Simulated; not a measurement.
Nudged elastic band of C₃₂H (part 1 of 2)

The run: nudged elastic band of C₃₂H (defect cell, 33 atoms in the cell). Method and program: DFT PBE+D3(BJ), scalar-relativistic, plane waves, PAW, no spin polarisation.

The structure derives from a Materials Project entry. It belongs to a series of runs on one base structure; here: climbing-image band for the jump of H by 0.65 A.

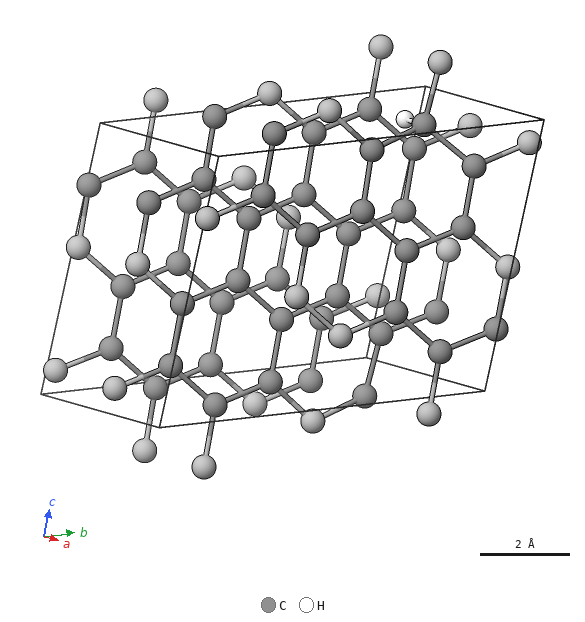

The input geometry (ball-and-stick view of the cell of the calculation, seen slightly off an axis; neighbours outside the cell are drawn fainter). An atom can appear more than once, as a periodic image. Near neighbours in the periodic cell (some may lie outside the picture): C has 3 C at 1.40 to 1.49 Å; C has 3 C at 1.49 Å and 1 H at 1.13 Å; H has 1 C at 1.13 Å.

## Summary

- outcome: converged
- highest image above the start: 0.476 eV
- highest image above the end: 0.476 eV
- electrons treated: 129
- hardware: 4 threads of Arm Neoverse V1, 24 GiB of memory available, shared host
- wall time: 24 min (CPU time 65 min)
- peak memory: 4.2 GiB

## Notes

The order of the saddle point was not checked.

## The input
```yaml
crystal:
  lattice:
    - [0.0, 0.0, 7.1348525476]
    - [-4.9294762873, 4.2690516923, 3.5674262738]
    - [-4.9294762874, -4.2690516922, 3.5674262738]
  atoms:
    - { symbol: C, position: [0.3765692538, 0.5421332184, 0.7087020328] }
    - { symbol: C, position: [0.8757339923, 0.5404262638, 0.708897241] }
    - { symbol: C, position: [0.252521126, 0.9167103412, 0.5838015027] }
    - { symbol: C, position: [0.7491546242, 0.918689467, 0.5825752189] }
    - { symbol: C, position: [0.1289994084, 0.291503013, 0.458495328] }
    - { symbol: C, position: [0.6283982092, 0.2933138694, 0.4566876202] }
    - { symbol: C, position: [-0.0027729882, 0.6665093418, 0.3347416154] }
    - { symbol: C, position: [0.4999661734, 0.6682119124, 0.3337301924] }
    - { symbol: C, position: [0.3749892676, 0.0411004067, 0.2095692636] }
    - { symbol: C, position: [0.8774198137, 0.0412960484, 0.2078682627] }
    - { symbol: C, position: [0.2484686068, 0.4152596646, 0.0834919822] }
    - { symbol: C, position: [0.7519680247, 0.4162652988, 0.081788845] }
    - { symbol: C, position: [0.1221895702, 0.7912453535, 0.9587556171] }
    - { symbol: C, position: [0.5787881949, 0.7919737552, 0.9580039128] }
    - { symbol: C, position: [1.0030651907, 0.1661971195, 0.8332906798] }
    - { symbol: C, position: [0.5004012045, 0.1674243728, 0.8313111147] }
    - { symbol: C, position: [0.5037312409, 0.3344822785, 0.6655279238] }
    - { symbol: C, position: [0.0049435647, 0.3324540182, 0.6667093202] }
    - { symbol: C, position: [0.3779802292, 0.7090073246, 0.5424298185] }
    - { symbol: C, position: [0.8729235869, 0.7084181861, 0.5412424129] }
    - { symbol: C, position: [0.2540689769, 0.0832896588, 0.4175420405] }
    - { symbol: C, position: [0.7537534691, 0.0844725038, 0.4155186369] }
    - { symbol: C, position: [0.1248572995, 0.4576153946, 0.2923864875] }
    - { symbol: C, position: [0.6250107324, 0.4590536202, 0.2909471934] }
    - { symbol: C, position: [0.4916711338, 0.8346802777, 0.1713892755] }
    - { symbol: C, position: [-0.0032280027, 0.8335055997, 0.1672940634] }
    - { symbol: C, position: [0.3725487005, 0.2087596944, 0.0415822829] }
    - { symbol: C, position: [0.8794606947, 0.2075668845, 0.0409940353] }
    - { symbol: C, position: [0.2475692003, 0.5827086947, 0.9164948379] }
    - { symbol: C, position: [0.7478411977, 0.5786017033, 0.9153166328] }
    - { symbol: C, position: [0.1247500452, 0.9579521608, 0.7920480461] }
    - { symbol: C, position: [0.6192493444, 0.9627461823, 0.7872528548] }
    - { symbol: H, position: [0.4205273648, -0.2087650005, -0.0414242845] }
basis:
  ecutwfc: 420
  xc_grid: 2
kpoints:
  mp_grid: { grid: [4, 4, 4], shift: [0.0, 0.0, 0.0] }
hamiltonian:
  xc: pbe
  dispersion: d3bj
scf:
  occupations: { method: gaussian, width: 0.1 }
output:
  forces: true
neb:
  images: 5
  f_tol: 0.05
  max_iterations: 70
  order_check: false
  final_atoms:
    - { symbol: C, position: [0.374942503, 0.5404262638, 0.708897241] }
    - { symbol: C, position: [0.872595495, 0.5421332184, 0.7087020328] }
    - { symbol: C, position: [0.2495806899, 0.918689467, 0.5825752189] }
    - { symbol: C, position: [0.7469670301, 0.9167103412, 0.5838015027] }
    - { symbol: C, position: [0.1216003012, 0.2933138694, 0.4566876202] }
    - { symbol: C, position: [0.6210022507, 0.291503013, 0.458495328] }
    - { symbol: C, position: [-0.0019082782, 0.6682119124, 0.3337301924] }
    - { symbol: C, position: [0.5015220311, 0.6665093418, 0.3347416154] }
    - { symbol: C, position: [0.3734158751, 0.0412960484, 0.2078682627] }
    - { symbol: C, position: [0.8743410621, 0.0411004067, 0.2095692636] }
    - { symbol: C, position: [0.2499778315, 0.4162652988, 0.081788845] }
    - { symbol: C, position: [0.7527797463, 0.4152596646, 0.0834919822] }
    - { symbol: C, position: [0.1712341371, 0.7919737552, 0.9580039128] }
    - { symbol: C, position: [0.6278094591, 0.7912453535, 0.9587556171] }
    - { symbol: C, position: [1.000863308, 0.1674243728, 0.8313111147] }
    - { symbol: C, position: [0.49744701, 0.1661971195, 0.8332906798] }
    - { symbol: C, position: [0.495893097, 0.3324540182, 0.6667093202] }
    - { symbol: C, position: [-0.0037414432, 0.3344822785, 0.6655279238] }
    - { symbol: C, position: [0.3774158141, 0.7084181861, 0.5412424129] }
    - { symbol: C, position: [0.8705826277, 0.7090073246, 0.5424298185] }
    - { symbol: C, position: [0.2462553902, 0.0844725038, 0.4155186369] }
    - { symbol: C, position: [0.7450993239, 0.0832896588, 0.4175420405] }
    - { symbol: C, position: [0.124988454, 0.4590536202, 0.2909471934] }
    - { symbol: C, position: [0.6251408184, 0.4576153946, 0.2923864875] }
    - { symbol: C, position: [0.5024283396, 0.8335055997, 0.1672940634] }
    - { symbol: C, position: [0.002259313, 0.8346802777, 0.1713892755] }
    - { symbol: C, position: [0.3719783855, 0.2075668845, 0.0409940353] }
    - { symbol: C, position: [0.8771093222, 0.2087596944, 0.0415822829] }
    - { symbol: C, position: [0.2582404662, 0.5786017033, 0.9153166328] }
    - { symbol: C, position: [0.753227267, 0.5827086947, 0.9164948379] }
    - { symbol: C, position: [0.1307516185, 0.9627461823, 0.7872528548] }
    - { symbol: C, position: [0.6252497478, 0.9579521608, 0.7920480461] }
    - { symbol: H, position: [0.3296619203, -0.2087650005, -0.0414242845] }
```

Launch command:
```bash
dft run input.yaml --threads 4 --pin off --max-ram 10240MiB --backend cpu --events-out ev --progress --plain --runs-dir out
```

## Log
```
Warning: neb: disabling space-group detection — the band's intermediate images generally break the endpoint symmetry, so no spatial operation reduces the k-mesh or symmetrises the density, except that a semilocal band can use its path's symmetry ahead of convergence; time reversal is kept, so that k and −k are solved as one point where they differ and the mesh holds both, and exact exchange and, on two spinor components, a DFT+U term hold to it where the run has them: on two components no moment then forms, and a state that bears one, which a typed moment (crystal.atoms[].spin; refused beside efield: under a hybrid functional) reaches, can lie lower, under hf by electronvolts; crystal.symmetry.detect: false (a key that needs symmetry detection or time reversal refuses this as the deck is read) with time_reversal: false beside it drops time reversal too
Engine: dft, aarch64-unknown-linux-gnu
Pseudopotentials: kind: paw
Pseudopotential: C, paw, valence charge 4, recommended cutoff 420 eV (normal), C.paw
Pseudopotential: H, paw, valence charge 1, recommended cutoff 420 eV (normal), H.paw
Functional definition: PBE
  parameter kappa = 0.804
  parameter beta = 0.06672455060314922
  exchange = pbe_x(kappa = kappa, mu = beta*pi^2/3)
  correlation = pbe_c(beta = beta)
parallel-image band execution: 4 concurrent image workers
NEB image 0
Crystal: 33 atoms, lattice volume = 300.294 Å³
Basis set: ecut = 420 eV, 5865 PW (Γ), exchange–correlation on 96×100×100 points (8 copies of the dense FFT grid, shifted against one another)
Bands: 98, of which v1, the nominal top of the filled ones, is band 65 counted from 1 (64 counted from 0)
Symmetry: 1 space group operations
k-points: 36 of 64 (time reversal used)
Non-local potential: C, projectors of the file, l = 0: 2, l = 1: 2, l = 2: 1
Non-local potential: H, projectors of the file, l = 0: 2, l = 1: 1
PAW form: soft (Blöchl's): semilocal exchange-correlation on the pseudo side does not see the compensation charge
PAW one-centre angular grid: C, 110 points (default); XC on 64 Gauss nodes
PAW one-centre angular grid: H, 110 points (default); XC on 64 Gauss nodes
Initial density: superposition of atomic densities (neutral atoms: chi_scale 0, normalization atom), corrected by the library's trained network
Initial wavefunctions: pseudopotential atomic-orbital guess
Functional: x = pbe(κ = 0.804, μ = 0.2195149727645171), c = pbe(β = 0.06672455060314922)
SCF iter   1: F=—  HF=-8048.940033 eV  |F-HF|=—  |Δ(HF+E_count)|=         —  Δρ=3.74e-3  dr2=5.77e-2  ethr=1.77e-3  ⟨swp⟩=9.5  Hψ=19813  notcnv=0  defer=579
preconditioner: auto → LDOS  [metal: Δε(μ)=0.036 eV  Ē_g=15.573 eV  σ=0.100 eV  W_gap=0.20  n_scr=66 (ndim 8)  ℏωp=24.3 eV  f_vac=0.049  D(μ)=4.59/eV (n_scr^D=16)  β→1.0]
SCF iter   2: F=—  HF=-8048.933088 eV  |F-HF|=—  |Δ(HF+E_count)|=   6.95e-3  Δρ=1.92e-3  dr2=1.21e-2  ethr=4.48e-5  ⟨swp⟩=2.0  Hψ=6281  notcnv=0  defer=685
SCF iter   3: F=—  HF=-8048.930805 eV  |F-HF|=—  |Δ(HF+E_count)|=   2.28e-3  Δρ=8.17e-4  dr2=2.53e-3  ethr=9.39e-6  ⟨swp⟩=2.0  Hψ=4874  notcnv=0  defer=685
SCF iter   4: F=—  HF=-8048.930331 eV  |F-HF|=—  |Δ(HF+E_count)|=   4.74e-4  Δρ=2.40e-4  dr2=2.50e-4  ethr=1.96e-6  ⟨swp⟩=2.0  Hψ=4397  notcnv=0  defer=685
SCF iter   5: F=—  HF=-8048.930313 eV  |F-HF|=—  |Δ(HF+E_count)|=   1.78e-5  Δρ=1.17e-4  dr2=5.16e-5  ethr=1.94e-7  ⟨swp⟩=2.0  Hψ=4379  notcnv=0  defer=685
SCF iter   6: F=—  HF=-8048.930130 eV  |F-HF|=—  |Δ(HF+E_count)|=   1.83e-4  Δρ=5.51e-5  dr2=1.15e-5  ethr=4.00e-8  ⟨swp⟩=2.4  Hψ=4482  notcnv=0  defer=685
SCF iter   7: F=—  HF=-8048.930129 eV  |F-HF|=—  |Δ(HF+E_count)|=   1.14e-6  Δρ=3.22e-5  dr2=3.82e-6  ethr=8.92e-9  ⟨swp⟩=2.0  Hψ=4246  notcnv=0  defer=685
SCF iter   8: F=—  HF=-8048.930128 eV  |F-HF|=—  |Δ(HF+E_count)|=   7.76e-7  Δρ=1.66e-5  dr2=8.77e-7  ethr=2.96e-9  ⟨swp⟩=2.0  Hψ=4338  notcnv=0  defer=685
SCF iter   9: F=—  HF=-8048.930128 eV  |F-HF|=—  |Δ(HF+E_count)|=   6.41e-8  Δρ=8.68e-6  dr2=2.70e-7  ethr=6.80e-10  ⟨swp⟩=2.0  Hψ=4092  notcnv=0  defer=685
SCF iter  10: F=—  HF=-8048.930128 eV  |F-HF|=—  |Δ(HF+E_count)|=   3.91e-8  Δρ=5.51e-6  dr2=1.12e-7  ethr=7.75e-11  ⟨swp⟩=4.0  Hψ=10198  notcnv=0
SCF iter  11: F=-8048.930128 eV  HF=-8048.930128 eV  |F-HF|=2.33e-8  |Δ(HF+E_count)|=   2.39e-8  Δρ=3.12e-6  dr2=3.54e-8  ethr=7.75e-11  ⟨swp⟩=4.0  Hψ=10009  notcnv=0
SCF 1 converged in 11 iterations: F = -8048.930128 eV  dr2 = 3.54e-8
  greatest PAW one-centre occupation: 0.674 electrons in one spin orbital (limit 2), on the C atom at site 4 (counted from 0), in its partial waves of l = 0
NSCF: frozen V_eff on 36 k-points
NEB image 6
SCF iter   1: F=—  HF=-8048.940140 eV  |F-HF|=—  |Δ(HF+E_count)|=         —  Δρ=3.74e-3  dr2=5.77e-2  ethr=1.77e-3  ⟨swp⟩=9.5  Hψ=19797  notcnv=0  defer=593
SCF iter   2: F=—  HF=-8048.933139 eV  |F-HF|=—  |Δ(HF+E_count)|=   7.00e-3  Δρ=1.92e-3  dr2=1.23e-2  ethr=4.47e-5  ⟨swp⟩=2.0  Hψ=6275  notcnv=0  defer=676
SCF iter   3: F=—  HF=-8048.930796 eV  |F-HF|=—  |Δ(HF+E_count)|=   2.34e-3  Δρ=8.16e-4  dr2=2.54e-3  ethr=9.51e-6  ⟨swp⟩=2.0  Hψ=4850  notcnv=0  defer=676
SCF iter   4: F=—  HF=-8048.930322 eV  |F-HF|=—  |Δ(HF+E_count)|=   4.73e-4  Δρ=2.37e-4  dr2=2.46e-4  ethr=1.97e-6  ⟨swp⟩=2.0  Hψ=4382  notcnv=0  defer=676
SCF iter   5: F=—  HF=-8048.930306 eV  |F-HF|=—  |Δ(HF+E_count)|=   1.61e-5  Δρ=1.15e-4  dr2=5.12e-5  ethr=1.91e-7  ⟨swp⟩=2.0  Hψ=4390  notcnv=0  defer=676
SCF iter   6: F=—  HF=-8048.930130 eV  |F-HF|=—  |Δ(HF+E_count)|=   1.77e-4  Δρ=5.31e-5  dr2=1.10e-5  ethr=3.97e-8  ⟨swp⟩=2.2  Hψ=4395  notcnv=0  defer=676
SCF iter   7: F=—  HF=-8048.930129 eV  |F-HF|=—  |Δ(HF+E_count)|=   1.04e-6  Δρ=3.03e-5  dr2=3.42e-6  ethr=8.54e-9  ⟨swp⟩=2.0  Hψ=4267  notcnv=0  defer=676
SCF iter   8: F=—  HF=-8048.930128 eV  |F-HF|=—  |Δ(HF+E_count)|=   6.72e-7  Δρ=1.52e-5  dr2=7.40e-7  ethr=2.65e-9  ⟨swp⟩=2.0  Hψ=4368  notcnv=0  defer=676
SCF iter   9: F=—  HF=-8048.930128 eV  |F-HF|=—  |Δ(HF+E_count)|=   3.53e-8  Δρ=7.77e-6  dr2=2.08e-7  ethr=5.74e-10  ⟨swp⟩=2.1  Hψ=4128  notcnv=0  defer=676
SCF iter  10: F=-8048.930128 eV  HF=-8048.930128 eV  |F-HF|=6.17e-8  |Δ(HF+E_count)|=   2.56e-8  Δρ=4.85e-6  dr2=8.65e-8  ethr=7.75e-11  ⟨swp⟩=4.0  Hψ=10124  notcnv=0
SCF 2 converged in 10 iterations: F = -8048.930128 eV  dr2 = 8.65e-8
[... from here on the iterations of each SCF are left out, up to the last one ...]
NSCF: frozen V_eff on 36 k-points
NEB end point (image 0): max|allowed force component| = 3.785e-3 eV/Å (the criterion of neb.relax_end_points is 1.000e-2)
NEB end point (image 6): max|allowed force component| = 3.844e-3 eV/Å (the criterion of neb.relax_end_points is 1.000e-2)
NEB image 1
preconditioner: auto → LDOS  [metal: Δε(μ)=0.021 eV  Ē_g=15.548 eV  σ=0.100 eV  W_gap=0.12  n_scr=66 (ndim 8)  ℏωp=24.3 eV  f_vac=0.050  D(μ)=3.75/eV (n_scr^D=16)  β→1.0]
SCF 3 converged in 10 iterations: F = -8048.715041 eV  dr2 = 6.63e-8
NEB image 2
preconditioner: auto → LDOS  [metal: Δε(μ)=0.091 eV  Ē_g=15.527 eV  σ=0.100 eV  W_gap=0.46  n_scr=66 (ndim 8)  ℏωp=24.3 eV  f_vac=0.050  D(μ)=3.11/eV (n_scr^D=14)  β→1.0]
SCF 4 converged in 10 iterations: F = -8048.424206 eV  dr2 = 2.20e-8
NEB image 3
preconditioner: auto → LDOS  [metal: Δε(μ)=0.100 eV  Ē_g=15.518 eV  σ=0.100 eV  W_gap=0.43  n_scr=66 (ndim 8)  ℏωp=24.3 eV  f_vac=0.050  D(μ)=2.71/eV (n_scr^D=14)  β→1.0]
SCF 5 converged in 10 iterations: F = -8048.320655 eV  dr2 = 1.00e-8
NEB image 4
preconditioner: auto → LDOS  [metal: Δε(μ)=0.091 eV  Ē_g=15.526 eV  σ=0.100 eV  W_gap=0.46  n_scr=66 (ndim 8)  ℏωp=24.3 eV  f_vac=0.050  D(μ)=3.11/eV (n_scr^D=14)  β→1.0]
SCF 6 converged in 10 iterations: F = -8048.424206 eV  dr2 = 2.09e-8
NEB image 5
preconditioner: auto → LDOS  [metal: Δε(μ)=0.021 eV  Ē_g=15.547 eV  σ=0.100 eV  W_gap=0.12  n_scr=66 (ndim 8)  ℏωp=24.3 eV  f_vac=0.049  D(μ)=3.75/eV (n_scr^D=16)  β→1.0]
SCF 7 converged in 10 iterations: F = -8048.715041 eV  dr2 = 6.66e-8
NEB iter   1: max|band force component| = 1.011e0 eV/Å  barrier→ = 0.6095 eV  barrier← = 0.6095 eV  Δτ_max = 0.0935 Å  (71 SCF iters)
NEB image 1
Initial density: handed on by an earlier stage of this run
Initial wavefunctions: those handed on with the density
preconditioner: auto → LDOS  [metal: Δε(μ)=0.018 eV  Ē_g=15.516 eV  σ=0.100 eV  W_gap=0.10  n_scr=66 (ndim 8)  ℏωp=24.3 eV  f_vac=0.059  D(μ)=4.31/eV (n_scr^D=16)  β→1.0]
SCF 8 converged in 10 iterations: F = -8048.836629 eV  dr2 = 9.77e-8
NEB image 2
preconditioner: auto → LDOS  [metal: Δε(μ)=0.016 eV  Ē_g=15.499 eV  σ=0.100 eV  W_gap=0.09  n_scr=66 (ndim 8)  ℏωp=24.3 eV  f_vac=0.063  D(μ)=3.43/eV (n_scr^D=14)  β→1.0]
SCF 9 converged in 10 iterations: F = -8048.562385 eV  dr2 = 3.69e-8
NEB image 3
preconditioner: auto → LDOS  [metal: Δε(μ)=0.072 eV  Ē_g=15.491 eV  σ=0.100 eV  W_gap=0.39  n_scr=66 (ndim 8)  ℏωp=24.3 eV  f_vac=0.067  D(μ)=2.87/eV (n_scr^D=14)  β→1.0]
SCF 10 converged in 10 iterations: F = -8048.441606 eV  dr2 = 1.90e-8
NEB image 4
SCF 11 converged in 10 iterations: F = -8048.562385 eV  dr2 = 3.59e-8
NEB image 5
SCF 12 converged in 10 iterations: F = -8048.836630 eV  dr2 = 9.67e-8
NEB iter   2: max|band force component| = 1.208e0 eV/Å  barrier→ = 0.4885 eV  barrier← = 0.4885 eV  Δτ_max = 0.0463 Å  (50 SCF iters)
[... from here on the SCF iterations and repeated set-up lines of each step are left out, up to the last step ...]
NEB image 1
SCF 13 converged in 11 iterations: F = -8048.879780 eV  dr2 = 2.30e-8
NEB image 2
SCF 14 converged in 10 iterations: F = -8048.663496 eV  dr2 = 2.25e-8
NEB image 3
SCF 15 converged in 9 iterations: F = -8048.451179 eV  dr2 = 1.20e-8
NEB image 4
SCF 16 converged in 10 iterations: F = -8048.663507 eV  dr2 = 2.23e-8
NEB image 5
SCF 17 converged in 11 iterations: F = -8048.879783 eV  dr2 = 2.48e-8
NEB iter   3: max|band force component| = 7.766e-1 eV/Å  barrier→ = 0.4789 eV  barrier← = 0.4789 eV  Δτ_max = 0.0417 Å  (51 SCF iters)
NEB image 1
SCF 18 converged in 9 iterations: F = -8048.896668 eV  dr2 = 2.05e-8
NEB image 2
SCF 19 converged in 10 iterations: F = -8048.715283 eV  dr2 = 2.71e-8
NEB image 3
SCF 20 converged in 8 iterations: F = -8048.453423 eV  dr2 = 1.33e-8
NEB image 4
SCF 21 converged in 10 iterations: F = -8048.715283 eV  dr2 = 2.51e-8
NEB image 5
SCF 22 converged in 9 iterations: F = -8048.896669 eV  dr2 = 2.00e-8
NEB iter   4: max|band force component| = 1.725e-1 eV/Å  barrier→ = 0.4767 eV  barrier← = 0.4767 eV  CI = image 3  Δτ_max = 0.0097 Å  (46 SCF iters)
NEB image 1
preconditioner: auto → LDOS  [metal: Δε(μ)=0.022 eV  Ē_g=15.528 eV  σ=0.100 eV  W_gap=0.12  n_scr=66 (ndim 8)  ℏωp=24.3 eV  f_vac=0.062  D(μ)=4.67/eV (n_scr^D=16)  β→1.0]
SCF 23 converged in 8 iterations: F = -8048.898162 eV  dr2 = 5.28e-8
NEB image 2
preconditioner: auto → LDOS  [metal: Δε(μ)=0.031 eV  Ē_g=15.512 eV  σ=0.100 eV  W_gap=0.17  n_scr=66 (ndim 8)  ℏωp=24.3 eV  f_vac=0.068  D(μ)=3.89/eV (n_scr^D=16)  β→1.0]
SCF 24 converged in 7 iterations: F = -8048.714408 eV  dr2 = 4.72e-8
NEB image 3
preconditioner: auto → LDOS  [metal: Δε(μ)=0.082 eV  Ē_g=15.495 eV  σ=0.100 eV  W_gap=0.44  n_scr=66 (ndim 8)  ℏωp=24.3 eV  f_vac=0.068  D(μ)=2.83/eV (n_scr^D=14)  β→1.0]
SCF 25 converged in 7 iterations: F = -8048.453662 eV  dr2 = 2.74e-8
NEB image 4
SCF 26 converged in 7 iterations: F = -8048.714410 eV  dr2 = 4.35e-8
NEB image 5
iter 1 solved again at ethr=1.01e-6 eV; its pass at ethr=3.10e-3 eV (dr2=1.30e-3 eV) is discarded
SCF iter   1: F=—  HF=-8048.898690 eV  |F-HF|=—  |Δ(HF+E_count)|=         —  Δρ=7.78e-4  dr2=1.19e-3  ethr=1.01e-6  ⟨swp⟩=2.0  Hψ=12232  notcnv=0
SCF iter   2: F=—  HF=-8048.898497 eV  |F-HF|=—  |Δ(HF+E_count)|=   1.93e-4  Δρ=3.70e-4  dr2=4.23e-4  ethr=9.26e-7  ⟨swp⟩=2.0  Hψ=5610  notcnv=0
SCF iter   3: F=—  HF=-8048.898369 eV  |F-HF|=—  |Δ(HF+E_count)|=   1.28e-4  Δρ=1.29e-4  dr2=3.89e-5  ethr=3.28e-7  ⟨swp⟩=2.0  Hψ=5303  notcnv=0
SCF iter   4: F=—  HF=-8048.898167 eV  |F-HF|=—  |Δ(HF+E_count)|=   2.02e-4  Δρ=7.30e-5  dr2=1.56e-5  ethr=3.01e-8  ⟨swp⟩=2.0  Hψ=5253  notcnv=0
SCF iter   5: F=—  HF=-8048.898164 eV  |F-HF|=—  |Δ(HF+E_count)|=   2.28e-6  Δρ=4.53e-5  dr2=7.05e-6  ethr=1.21e-8  ⟨swp⟩=2.1  Hψ=5038  notcnv=0
SCF iter   6: F=—  HF=-8048.898163 eV  |F-HF|=—  |Δ(HF+E_count)|=   1.44e-6  Δρ=2.51e-5  dr2=2.39e-6  ethr=5.47e-9  ⟨swp⟩=2.1  Hψ=4957  notcnv=0
SCF iter   7: F=—  HF=-8048.898162 eV  |F-HF|=—  |Δ(HF+E_count)|=   7.26e-7  Δρ=8.74e-6  dr2=2.27e-7  ethr=1.85e-9  ⟨swp⟩=2.0  Hψ=5056  notcnv=0
SCF iter   8: F=-8048.898162 eV  HF=-8048.898162 eV  |F-HF|=3.69e-8  |Δ(HF+E_count)|=   3.09e-8  Δρ=3.97e-6  dr2=5.03e-8  ethr=7.75e-11  ⟨swp⟩=4.4  Hψ=10402  notcnv=0
SCF 27 converged in 8 iterations: F = -8048.898162 eV  dr2 = 5.03e-8
NEB image 1
NSCF: frozen V_eff on 36 k-points
NEB image 2
NSCF: frozen V_eff on 36 k-points
NEB image 4
NSCF: frozen V_eff on 36 k-points
NEB image 5
NSCF: frozen V_eff on 36 k-points
NEB image 3
NSCF: frozen V_eff on 36 k-points
the band table was solved once a step of the walk had ended and its energy, with any forces and stress, was formed, with the checks that follow a solve (16771 applications of the Hamiltonian). They found nothing against the state; the energy, forces and stress were not computed again (output.eigenvalues in the input reference)
NEB iter   5: max|band force component| = 3.672e-2 eV/Å  barrier→ = 0.4765 eV  barrier← = 0.4765 eV  CI = image 3  Δτ_max = 0.0000 Å  (37 SCF iters)
```

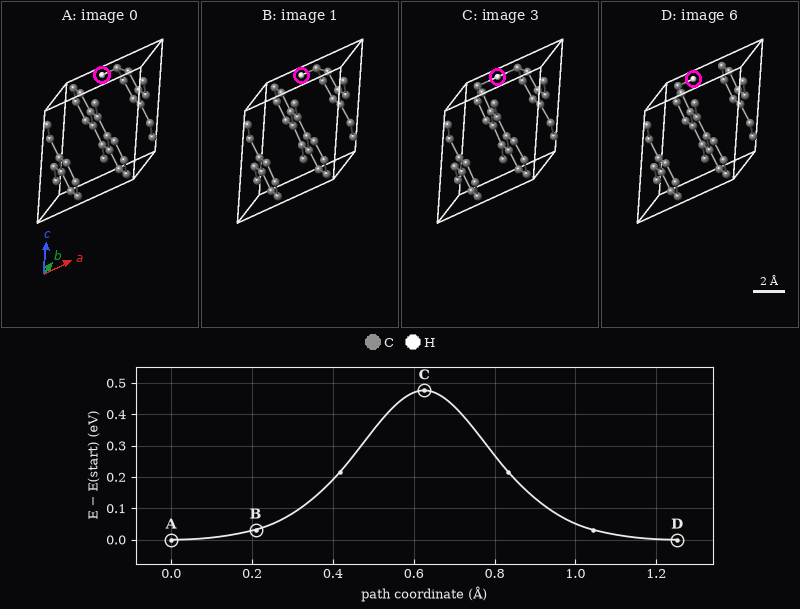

Images of the last band (counted from 0; ball-and-stick, reduced simulation cell, seen slightly off an axis), with the moving atom and its periodic copies ringed, above the energy along the path; the line is a cubic interpolation that uses the forces. The highest image is number 3, 0.476 eV above the start and 0.476 eV above the end (the climbing image); start and end have the same energy. The path is 1.25 Å long, and H33 moves most (0.65 Å). The band converged in 5 iterations.
